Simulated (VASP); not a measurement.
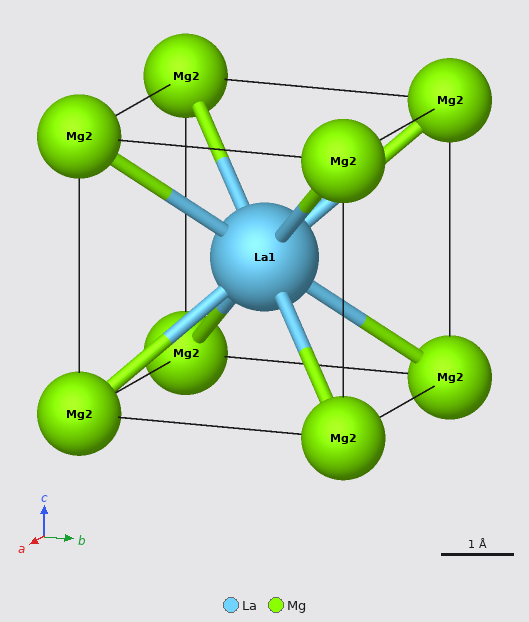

The input geometry (ball-and-stick view of the cell of the calculation, seen slightly off an axis; atoms are numbered from 1 in the order of the input). An atom can appear more than once, as a periodic image.

Geometry relaxation of LaMg

LaMg (Pm-3m, 2 atoms in the cell), computed with Kohn-Sham DFT of a periodic cell, PBE, VASP PAW PBE potentials, recommended, no spin polarisation (VASP 6.6.1).

The structure derives from an entry of the Crystallography Open Database.

## INCAR
```
SYSTEM = LaMg
ALGO     = Normal         ! electronic algorithm
EDIFF    = 1E-6           ! SCF threshold, eV
EDIFFG   = -0.005         ! ionic threshold
ENCUT    = 600            ! plane-wave cutoff, eV
GGA      = PE             ! functional
IBRION   = 2              ! ionic algorithm
ISIF     = 3              ! what is computed and relaxed
ISMEAR   = 0              ! smearing method
LASPH    = .True.         ! aspherical terms in the spheres
LCHARG   = .False.        ! write CHGCAR
LREAL    = .False.        ! projectors in reciprocal space
LWAVE    = .False.        ! write WAVECAR
NELM     = 100            ! most SCF steps
NSW      = 100            ! ionic steps
PREC     = Accurate       ! precision mode
SIGMA    = 0.1            ! smearing width, eV
```

## KPOINTS
```
k-points
0
Gamma
  10 10 10
  0 0 0
```

## POSCAR
```
LaMg
1.0
    3.9650000000      0.0000000000      0.0000000000
    0.0000000000      3.9650000000      0.0000000000
    0.0000000000      0.0000000000      3.9650000000
La Mg
1 1
Direct
    0.5000000000      0.5000000000      0.5000000000
    0.0000000000      0.0000000000      0.0000000000
```

Machine: 1 thread of Intel Xeon (Granite Rapids), 64 GiB of memory available, shared host.

Launch command:
```bash
cat potpaw_PBE.64/La/POTCAR potpaw_PBE.64/Mg/POTCAR > POTCAR
mpirun -np 1 vasp_std > vasp.out
```

## OSZICAR
```
N       E                     dE             d eps       ncg     rms          rms(c)
DAV:   1     0.125480277702E+03    0.12548E+03   -0.53152E+03  1120   0.169E+03
DAV:   2     0.356997723910E+01   -0.12191E+03   -0.12065E+03  1760   0.228E+02
DAV:   3    -0.561259949099E+01   -0.91826E+01   -0.90538E+01  1410   0.997E+01
DAV:   4    -0.663212908666E+01   -0.10195E+01   -0.10035E+01  2158   0.293E+01
DAV:   5    -0.668410187267E+01   -0.51973E-01   -0.51867E-01  1750   0.568E+00    0.224E+00
DAV:   6    -0.664647661479E+01    0.37625E-01   -0.13340E-01  2164   0.326E+00    0.135E+00
DAV:   7    -0.663842709937E+01    0.80495E-02   -0.94159E-02  2040   0.270E+00    0.382E-01
DAV:   8    -0.664085012727E+01   -0.24230E-02   -0.12318E-02  2198   0.124E+00    0.155E-01
DAV:   9    -0.664091456923E+01   -0.64442E-04   -0.46325E-04  2086   0.221E-01    0.695E-02
DAV:  10    -0.664092138880E+01   -0.68196E-05   -0.69037E-05  1928   0.155E-01    0.778E-03
DAV:  11    -0.664091991118E+01    0.14776E-05   -0.32521E-06  2128   0.245E-02    0.328E-03
DAV:  12    -0.664091949383E+01    0.41735E-06   -0.75625E-07  1244   0.946E-03
   1 F= -.66409195E+01 E0= -.66365656E+01  d E =-.664092E+01
       N       E                     dE             d eps       ncg     rms          rms(c)
DAV:   1    -0.664143678708E+01   -0.51688E-03   -0.13159E-02  1988   0.122E+00    0.101E-01
DAV:   2    -0.664101441016E+01    0.42238E-03   -0.13619E-03  2100   0.439E-01    0.382E-02
DAV:   3    -0.664095955513E+01    0.54855E-04   -0.34932E-04  2144   0.186E-01    0.856E-03
DAV:   4    -0.664096065438E+01   -0.10993E-05   -0.18984E-05  2098   0.443E-02    0.498E-03
DAV:   5    -0.664096231576E+01   -0.16614E-05   -0.38639E-06  1920   0.185E-02    0.306E-03
DAV:   6    -0.664096302802E+01   -0.71226E-06   -0.72474E-07  1854   0.109E-02
   2 F= -.66409630E+01 E0= -.66366600E+01  d E =-.435342E-04
```

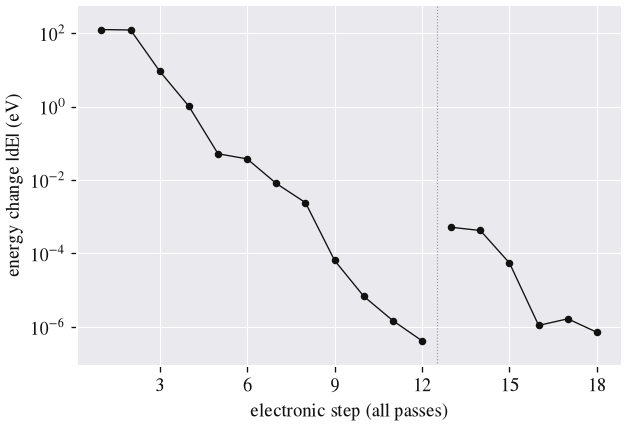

Convergence of the self-consistent field: energy change |dE| against the electronic step. Each stretch between dotted lines is the SCF of one geometry step of a relaxation. The 2 ionic steps take 6 to 12 electronic steps each.

## Parts of OUTCAR
```
SYSTEM = LaMg
   EDIFF = 1E-6
   EDIFFG = -0.005
   ENCUT = 600
   GGA = PE
   IBRION = 2
   ISIF = 3
   ISMEAR = 0
   LASPH = .True.
   LREAL = .False.
   NELM = 100
   NSW = 100
   PREC = Accurate

 ion  position               nearest neighbor table
   1  0.500  0.500  0.500-   2 3.43   2 3.43   2 3.43   2 3.43   2 3.43   2 3.43   2 3.43   2 3.43

   2  0.000  0.000  0.000-   1 3.43   1 3.43   1 3.43   1 3.43   1 3.43   1 3.43   1 3.43   1 3.43

  LATTYP: Found a simple cubic cell.
 ALAT       =     3.9650000000

  Lattice vectors:

 A1 = (   3.9650000000,   0.0000000000,   0.0000000000)
 A2 = (   0.0000000000,   3.9650000000,   0.0000000000)
 A3 = (   0.0000000000,   0.0000000000,   3.9650000000)

Analysis of symmetry for initial positions (statically):
=====================================================================
 Subroutine PRICEL returns:
 Original cell was already a primitive cell.

 Routine SETGRP: Setting up the symmetry group for a
 simple cubic supercell.

 Subroutine GETGRP returns: Found 48 space group operations
 (whereof 48 operations were pure point group operations)
 out of a pool of 48 trial point group operations.

The static configuration has the point symmetry O_h .

Analysis of symmetry for dynamics (positions and initial velocities):
=====================================================================
 Subroutine PRICEL returns:
 Original cell was already a primitive cell.

 Routine SETGRP: Setting up the symmetry group for a
 simple cubic supercell.

 Subroutine GETGRP returns: Found 48 space group operations
 (whereof 48 operations were pure point group operations)
 out of a pool of 48 trial point group operations.

The dynamic configuration has the point symmetry O_h .

 Subroutine INISYM returns: Found 48 space group operations
 (whereof 48 operations are pure point group operations),
 and found     1 'primitive' translations

----------------------------------------------------------------------------------------

                                     Primitive cell

  volume of cell :      62.3347

  direct lattice vectors                    reciprocal lattice vectors
     3.965000000  0.000000000  0.000000000     0.252206810  0.000000000  0.000000000
     0.000000000  3.965000000  0.000000000     0.000000000  0.252206810  0.000000000
     0.000000000  0.000000000  3.965000000     0.000000000  0.000000000  0.252206810

  length of vectors
     3.965000000  3.965000000  3.965000000     0.252206810  0.252206810  0.252206810

  position of ions in fractional coordinates (direct lattice)
     0.500000000  0.500000000  0.500000000
     0.000000000  0.000000000  0.000000000

  ion indices of the primitive-cell ions
   primitive index   ion index
                 1           1
                 2           2

----------------------------------------------------------------------------------------

 KPOINTS: k-points

Automatic generation of k-mesh.
 Grid dimensions read from file:
 generate k-points for:   10   10   10

 Generating k-lattice:

  Cartesian coordinates                     Fractional coordinates (reciprocal lattice)
     0.025220681  0.000000000  0.000000000     0.100000000  0.000000000  0.000000000
     0.000000000  0.025220681  0.000000000     0.000000000  0.100000000  0.000000000
     0.000000000  0.000000000  0.025220681     0.000000000  0.000000000  0.100000000

  Length of vectors
     0.025220681  0.025220681  0.025220681

  Shift w.r.t. Gamma in fractional coordinates (k-lattice)
     0.000000000  0.000000000  0.000000000

 Subroutine IBZKPT returns following result:
 ===========================================

 Found     56 irreducible k-points:

 Following reciprocal coordinates:
            Coordinates               Weight
  0.000000  0.000000  0.000000      1.000000
  0.100000  0.000000  0.000000      6.000000
  0.200000  0.000000  0.000000      6.000000
  0.300000  0.000000  0.000000      6.000000
  0.400000  0.000000  0.000000      6.000000
  0.500000  0.000000  0.000000      3.000000
  0.100000  0.100000  0.000000     12.000000
  0.200000  0.100000  0.000000     24.000000
  0.300000  0.100000  0.000000     24.000000
  0.400000  0.100000  0.000000     24.000000
  0.500000  0.100000  0.000000     12.000000
  0.200000  0.200000  0.000000     12.000000
  0.300000  0.200000  0.000000     24.000000
  0.400000  0.200000  0.000000     24.000000
  0.500000  0.200000  0.000000     12.000000
  0.300000  0.300000  0.000000     12.000000
  0.400000  0.300000  0.000000     24.000000
  0.500000  0.300000  0.000000     12.000000
  0.400000  0.400000  0.000000     12.000000
  0.500000  0.400000  0.000000     12.000000
  0.500000  0.500000  0.000000      3.000000
  0.100000  0.100000  0.100000      8.000000
  0.200000  0.100000  0.100000     24.000000
  0.300000  0.100000  0.100000     24.000000
 [... further k-points ...]
   k-points           NKPTS =     56   k-points in BZ     NKDIM =     56   number of bands    NBANDS=     10
   number of dos      NEDOS =    301   number of ions     NIONS =      2
   total plane-waves  NPLWV =  32768
   dimension x,y,z NGX =    32 NGY =   32 NGZ =   32
   dimension x,y,z NGXF=    64 NGYF=   64 NGZF=   64
   ions per type =               1   1
   NGX,Y,Z   is equivalent  to a cutoff of  13.42, 13.42, 13.42 a.u.
   NGXF,Y,Z  is equivalent  to a cutoff of  26.83, 26.83, 26.83 a.u.
 SYSTEM =  LaMg
   PREC   = accura    normal or accurate (medium, high low for compatibility)
   ISTART =      0    job   : 0-new  1-cont  2-samecut
   ICHARG =      2    charge: 1-file 2-atom 10-const
   ISPIN  =      1    spin polarized calculation?
   LNONCOLLINEAR =      F non collinear calculations
   LSORBIT =      F    spin-orbit coupling
   LASPH  =      T    aspherical Exc in radial PAW
   ENCUT  =  600.0 eV  44.10 Ry    6.64 a.u.   7.92  7.92  7.92*2*pi/ulx,y,z
   NELM   =    100;   NELMIN=  2; NELMDL= -5     # of ELM steps
   EDIFF  = 0.1E-05   stopping-criterion for ELM
   LREAL  =      F    real-space projection
   EDIFFG = -.5E-02   stopping-criterion for IOM
   NSW    =    100    number of steps for IOM
   IBRION =      2    ionic relax: 0-MD 1-quasi-New 2-CG
   NFREE  =      1    steps in history (QN), initial steepest desc. (CG)
   ISIF   =      3    stress and relaxation
   ISYM   =      2    0-nonsym 1-usesym 2-fastsym
   POTIM  = 0.5000    time-step for ionic-motion
   TEBEG  =    0.0;   TEEND  =   0.0 temperature during run
   PSTRESS=    0.0 pullay stress
   NELECT =      13.0000    total number of electrons
   NUPDOWN=      -1.0000    fix difference up-down
   EMIN   =  10.00;   EMAX   =-10.00  energy-range for DOS
   EFERMI =   0.00;   METHOD = LEGACY
   ISMEAR =     0;   SIGMA  =   0.10  broadening in eV -4-tet -1-fermi 0-gaus
   EFERMI_NEDOS =   21; number of points for ismear=-14 and -15
   IALGO  =     38    algorithm
   IMIX   =      4    mixing-type and parameters
     AMIX     =   0.40;   BMIX     =  1.00
     AMIX_MAG =   1.60;   BMIX_MAG =  1.00
  volume/ion in A,a.u.               =      31.17       210.33
  Fermi-wavevector in a.u.,A,eV,Ry     =   0.970836  1.834615 12.823811  0.942523
  Thomas-Fermi vector in A             =   2.101004
   LORBIT       =      0    0 simple, 1 ext, 2 COOP (PROOUT), +10 PAW based schemes
   GGA     = PE    functional components
   LHFCALC =     F    Hartree Fock is set to
   AEXX    =    0.0000 exact exchange contribution
   IVDW    =     0    specifies the selected vdW correction
   LEPSILON=     F    determine dielectric tensor
   LRPA    =     F    only Hartree local field effects (RPA)
 conjugate gradient relaxation of ions
 non-spin polarized calculation
 Gauss-broadening in eV      SIGMA  =   0.10
  energy-cutoff  :      600.00
  volume of cell :       62.33
 maximum number of plane-waves:      2103
 NGX is ok and might be reduce to    32
   NGX = 15   NGY = 15   NGZ = 15

--------------------------------------- Ionic step        1  -------------------------------------------

 number of electron      12.9999999 magnetization

 Free energy of the ion-electron system (eV)
  ---------------------------------------------------
  ext. energy  EPLUGINS =         0.00000000
  ---------------------------------------------------
  free energy    TOTEN  =        -6.64091949 eV

  energy without entropy =       -6.63221175  energy(sigma->0) =       -6.63656562

------------------------ aborting loop because EDIFF is reached ----------------------------------------

  FORCE on cell =-STRESS in cart. coord.  units (eV):
  Direction    XX          YY          ZZ          XY          YZ          ZX
  --------------------------------------------------------------------------------------
  -------------------------------------------------------------------------------------
  Total       -0.0331357     -0.0331357     -0.0331357     -0.0000000      0.0000000     -0.0000000
  in kB       -0.8516805     -0.8516805     -0.8516805     -0.0000000      0.0000000     -0.0000000
  external PRESSURE =      -0.8516805 kB  Pullay stress =       0.0000000 kB

 VOLUME and BASIS-vectors are now :
 -----------------------------------------------------------------------------
  energy-cutoff  :      600.00
  volume of cell :       62.33
      direct lattice vectors                 reciprocal lattice vectors
     3.965000000  0.000000000  0.000000000     0.252206810  0.000000000  0.000000000
     0.000000000  3.965000000  0.000000000     0.000000000  0.252206810  0.000000000
     0.000000000  0.000000000  3.965000000     0.000000000  0.000000000  0.252206810

 POSITION                                       TOTAL-FORCE (eV/Angst)
 -----------------------------------------------------------------------------------
      1.98250      1.98250      1.98250         0.000000      0.000000      0.000000
      0.00000      0.00000      0.00000         0.000000      0.000000      0.000000
 -----------------------------------------------------------------------------------
    total drift:                                0.000000     -0.000000     -0.000000

  FREE ENERGIE OF THE ION-ELECTRON SYSTEM (eV)
  ---------------------------------------------------
  free  energy   TOTEN  =        -6.6409194938 eV

  energy  without entropy=       -6.6322117515  energy(sigma->0) =       -6.63656562

--------------------------------------- Ionic step        2  -------------------------------------------

 number of electron      13.0000000 magnetization

 Free energy of the ion-electron system (eV)
  ---------------------------------------------------
  ext. energy  EPLUGINS =         0.00000000
  ---------------------------------------------------
  free energy    TOTEN  =        -6.64096303 eV

  energy without entropy =       -6.63235700  energy(sigma->0) =       -6.63666002

 E-fermi :   5.4998     XC(G=0):  -9.0311     alpha+bet :-11.8837

 val. band max:        5.4673388311   @ k =   0.3000   0.1000   0.1000
 cond. band min:       5.5719791120   @ k =   0.3000   0.2000   0.1000
 fundamental gap:      0.1046402809
 Fermi energy:         5.4997824227

 k-point     1 :       0.0000    0.0000    0.0000
  band No.  band energies     occupation
      1     -27.4414      2.00000
      2     -10.9242      2.00000
      3     -10.9242      2.00000
      4     -10.9242      2.00000
      5       0.6883      2.00000
      6       4.9277      2.00000
      7       4.9277      2.00000
      8       7.1235      0.00000
      9       7.1236      0.00000
     10       7.1239      0.00000

 k-point     2 :       0.1000    0.0000    0.0000
  band No.  band energies     occupation
      1     -27.4381      2.00000
      2     -10.9746      2.00000
      3     -10.9198      2.00000
      4     -10.9198      2.00000
      5       0.8248      2.00000
      6       4.9826      2.00000
      7       4.9974      2.00000
      8       7.0685      0.00000
      9       7.1163      0.00000
     10       7.1166      0.00000

 k-point     3 :       0.2000    0.0000    0.0000
  band No.  band energies     occupation
      1     -27.4294      2.00000
      2     -11.1033      2.00000
      3     -10.9081      2.00000
      4     -10.9081      2.00000
      5       1.2099      2.00000
      6       5.0711      2.00000
      7       5.1386      2.00000
      8       6.9509      0.00000
      9       7.0827      0.00000
     10       7.0855      0.00000

 k-point     4 :       0.3000    0.0000    0.0000
  band No.  band energies     occupation
      1     -27.4187      2.00000
      2     -11.2563      2.00000
      3     -10.8936      2.00000
      4     -10.8936      2.00000
      5       1.7885      2.00000
      6       4.8007      2.00000
      7       5.3655      1.94241
      8       6.9531      0.00000
      9       6.9873      0.00000
     10       7.0017      0.00000

 k-point     5 :       0.4000    0.0000    0.0000
  band No.  band energies     occupation
      1     -27.4100      2.00000
      2     -11.3757      2.00000
      3     -10.8818      2.00000
      4     -10.8818      2.00000
      5       2.5020      2.00000
      6       4.1344      2.00000
      7       5.5955      0.17569
      8       6.8383      0.00000
      9       6.8385      0.00000
     10       6.9145      0.00000

 [... the levels of 18 k-points are left out ...]

 k-point    24 :       0.3000    0.1000    0.1000
  band No.  band energies     occupation
      1     -27.4123      2.00000
      2     -11.2434      2.00000
      3     -10.9397      2.00000
      4     -10.9340      2.00000
      5       1.9983      2.00000
      6       4.8735      2.00000
      7       5.4673      1.35364
      8       6.6167      0.00000
      9       6.7693      0.00000
     10       7.0770      0.00000

 [... further k-points ...]

------------------------ aborting loop because EDIFF is reached ----------------------------------------

  FORCE on cell =-STRESS in cart. coord.  units (eV):
  Direction    XX          YY          ZZ          XY          YZ          ZX
  --------------------------------------------------------------------------------------
  -------------------------------------------------------------------------------------
  Total       -0.0000799     -0.0000799     -0.0000799      0.0000000      0.0000000      0.0000000
  in kB       -0.0020579     -0.0020579     -0.0020579      0.0000000      0.0000000      0.0000000
  external PRESSURE =      -0.0020579 kB  Pullay stress =       0.0000000 kB

 VOLUME and BASIS-vectors are now :
 -----------------------------------------------------------------------------
  energy-cutoff  :      600.00
  volume of cell :       62.19
      direct lattice vectors                 reciprocal lattice vectors
     3.961830870  0.000000000 -0.000000000     0.252408554  0.000000000 -0.000000000
    -0.000000000  3.961830870  0.000000000    -0.000000000  0.252408554 -0.000000000
     0.000000000  0.000000000  3.961830870     0.000000000 -0.000000000  0.252408554

 POSITION                                       TOTAL-FORCE (eV/Angst)
 -----------------------------------------------------------------------------------
      1.98092      1.98092      1.98092         0.000000      0.000000      0.000000
      0.00000      0.00000      0.00000        -0.000000     -0.000000      0.000000
 -----------------------------------------------------------------------------------
    total drift:                                0.000000     -0.000000     -0.000000

  FREE ENERGIE OF THE ION-ELECTRON SYSTEM (eV)
  ---------------------------------------------------
  free  energy   TOTEN  =        -6.6409630280 eV

  energy  without entropy=       -6.6323570041  energy(sigma->0) =       -6.63666002

 reached required accuracy - stopping structural energy minimisation
```

## CONTCAR
```
LaMg
   1.00000000000000
     3.9618308697515214    0.0000000000000000   -0.0000000000000000
    -0.0000000000000000    3.9618308697515214    0.0000000000000000
     0.0000000000000000    0.0000000000000000    3.9618308697515214
  La              Mg
     1     1
Direct
     0.5000000000000000    0.5000000000000000    0.5000000000000000
     0.0000000000000000    0.0000000000000000    0.0000000000000000

  0.00000000E+00  0.00000000E+00  0.00000000E+00
  0.00000000E+00  0.00000000E+00  0.00000000E+00
```

## Trajectory as extended XYZ (Å, eV, eV/Å), 2 frames, from step=0 to step=1
```
2
Lattice="3.9650 0.0000 0.0000 0.0000 3.9650 0.0000 0.0000 0.0000 3.9650" Properties=species:S:1:pos:R:3:forces:R:3 step=0 energy=-6.64092
La    1.9825    1.9825    1.9825    0.0000   0.0000   0.0000
Mg    0.0000    0.0000    0.0000    0.0000   0.0000   0.0000
2
Lattice="3.9618 0.0000 -0.0000 -0.0000 3.9618 0.0000 0.0000 0.0000 3.9618" Properties=species:S:1:pos:R:3:forces:R:3 step=1 energy=-6.64096
La    1.9809    1.9809    1.9809    0.0000   0.0000   0.0000
Mg    0.0000    0.0000    0.0000    0.0000   0.0000   0.0000
```

## Results in brief

```tsv
quantity	value
outcome	converged
space group (tolerance 0.01 Å)	Pm-3m (221)
electrons treated	13
free energy	−6.6410 eV
gap on the k-point mesh	none (metallic)
pressure	0.00 GPa
final volume	62.19 Å³
largest force (length of the vector) at the end	under 0.001 eV/Å
final cell	a = 3.962 Å, b = 3.962 Å, c = 3.962 Å, α = 90.00°, β = 90.00°, γ = 90.00°
wall time	27 s
peak memory	0.23 GiB
```
